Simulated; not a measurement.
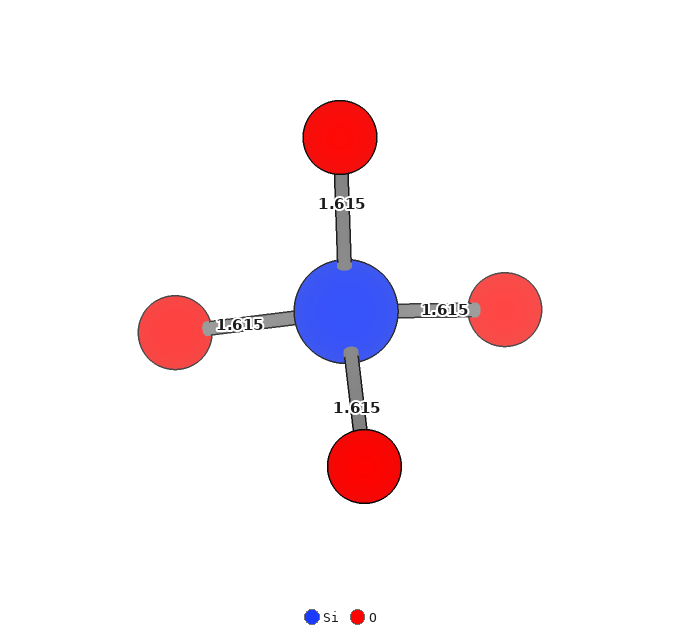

The surroundings of site Si1 (at 0.333, 0.667, 0.062) in SiO2 (P6_3/mmc, No. 194), with bond lengths in Å.

Source of the atomic positions: the end point of a relaxation with the program, DFT PBE, scalar-relativistic, plane waves, PAW.

```
CELL_PARAMETERS angstrom
5.27603 0.00000 0.00000
-2.63802 4.56918 0.00000
0.00000 0.00000 8.61172
ATOMIC_POSITIONS crystal
Si 0.33333 0.66667 0.06244
Si 0.66667 0.33333 0.56244
Si 0.33333 0.66667 0.43756
Si 0.66667 0.33333 0.93756
O 0.33333 0.66667 0.25000
O 0.66667 0.33333 0.75000
O 0.50000 0.00000 0.00000
O 0.50000 0.50000 0.50000
O 0.00000 0.50000 0.00000
O 0.50000 0.00000 0.50000
O 0.50000 0.50000 0.00000
O 0.00000 0.50000 0.50000
```

Bond valence s = exp((R0 − d)/b), R0 fitted to published crystal structures with b = 0.37 Å; R0 in Å: Si4+–O 1.620.

Calculate the bond-valence sum of Si1 from the bonds drawn.

4 × 1.014 = 4.05 v.u., against a formal valence of 4: a close match.

And over the whole structure?

| site | x, y, z | formal valence | bond-valence sum | difference |
| --- | --- | --- | --- | --- |
| Si1 | 0.333, 0.667, 0.062 | +4 | 4.07 | 0.07 |
| O1 | 0.333, 0.667, 0.250 | −2 | 2.03 | 0.03 |
| O2 | 0.500, 0.000, 0.000 | −2 | 2.03 | 0.03 |

These sums include all anions within 5 Å. The global instability index (root mean square of the differences over all atoms) is 0.05 v.u.: little strain. Cells relaxed with PBE tend to have slightly long bonds, which would lower such sums; a cell held at other lengths needn't follow.

The PBE cell relaxation behind this (12 atoms in its input) needed 28 s of wall time on 2 threads of Arm Neoverse V1. Command: `dft run input.yaml --threads 2 --pin off --max-ram 5120MiB --backend cpu --events-out ev --progress --plain --runs-dir out`. The host was shared, and the program was a development build.
